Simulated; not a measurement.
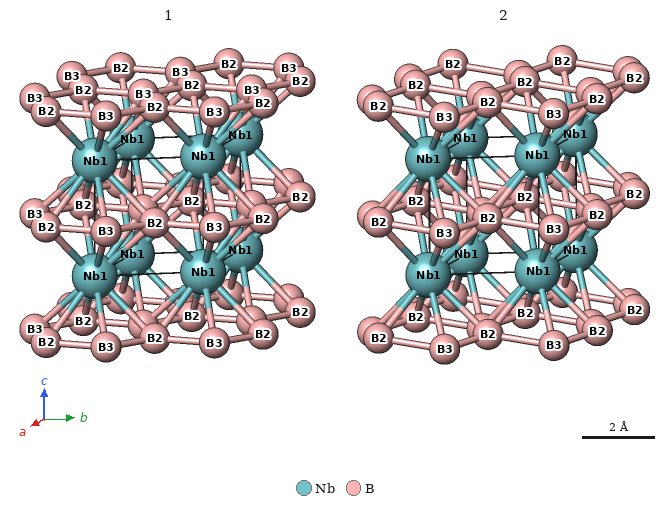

Two geometries of crystalline NbB2 (built on the NbB2-type type): one is the relaxed structure, the other was perturbed away from it. Style: ball-and-stick. Shown: the cell of the calculation, slightly off an axis.

The calculation used an electronic-structure code, DFT r2SCAN, scalar-relativistic, plane waves, PAW. Settings: plane-wave cutoff 500 eV; k-point mesh 12 × 12 × 10; occupations gaussian; smearing width 0.05 eV; no spin polarisation.

> Which is the distorted one, and what does the distortion cost?

Structure 2 is the perturbed one. The cell is strained by +0.9 % along [0 3 −2], +0.8 % along [2 3 3], −1.1 % roughly along [3 1 −1] (volume +0.6 %) and atoms are displaced by up to 0.16 Å (root mean square over those that move 0.12 Å) relative to the cell: B3 0.16 Å along [−1 2 −2], Nb1 0.06 Å along [3 −2 1]. No relaxation follows. The energy rises by 120 meV per atom. The pressure goes from 0.0 to 3.3 GPa. The principal stresses (compression positive) are 8.4 GPa roughly along [3 0 −1], 3.1 GPa along [1 3 −1], −1.7 GPa along [1 1 2]. The largest force is 3.1 eV/Å, on B3, along [3 −3 2]. The forces mostly point back along the displacements (cosine −0.90). Both are metals. Some distances before and after: B–Nb 2.443 → 2.311 to 2.668 Å, B–B 1.790 → 1.637 to 1.941 Å. The space group (tolerance 0.01 Å) goes from P6/mmm (No. 191) to P1 (No. 1).

Wall-clock times with 3 atoms in the input: r2SCAN fixed-volume relaxation, 3.2 s; r2SCAN single point, 13 s. They ran on 4 threads of Arm Neoverse V2. Launch command: `dft run input.yaml --threads 4 --pin off --max-ram 7168MiB --backend cpu --events-out ev --progress --plain --runs-dir out`. This isn't a like-for-like benchmark. The hosts were shared with other jobs. The program was a development build.
